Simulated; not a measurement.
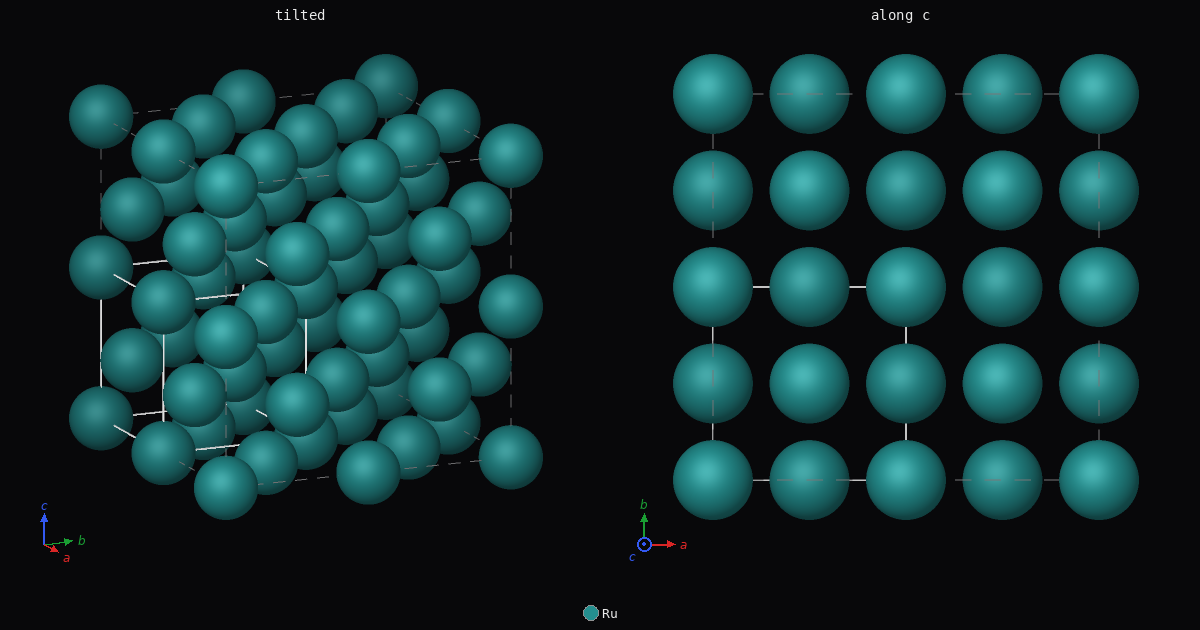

Shown here is a spheres-only view of the crystal, taken slightly off an axis and along the c axis. One conventional unit cell is drawn solid; the view covers 2×2×2 cells.

State composition, symmetry and coordination.

- The element is ruthenium.
- The symmetry is that of Fm-3m (No. 225), on a face-centred cubic lattice.
- It belongs to the family called face-centred cubic (Cu type).
- The cell holds four atoms.
- Ru bonds to twelve Ru in a cuboctahedral arrangement.

The cell started as a structure as deposited in the Crystallography Open Database. Atoms and cell were optimised with DFT PBE, scalar-relativistic, plane waves, PAW.

Cost: a run of the PBE cell relaxation behind this took 12 s on one thread of Arm Neoverse V1. The host was shared with other jobs. The program was a development build.
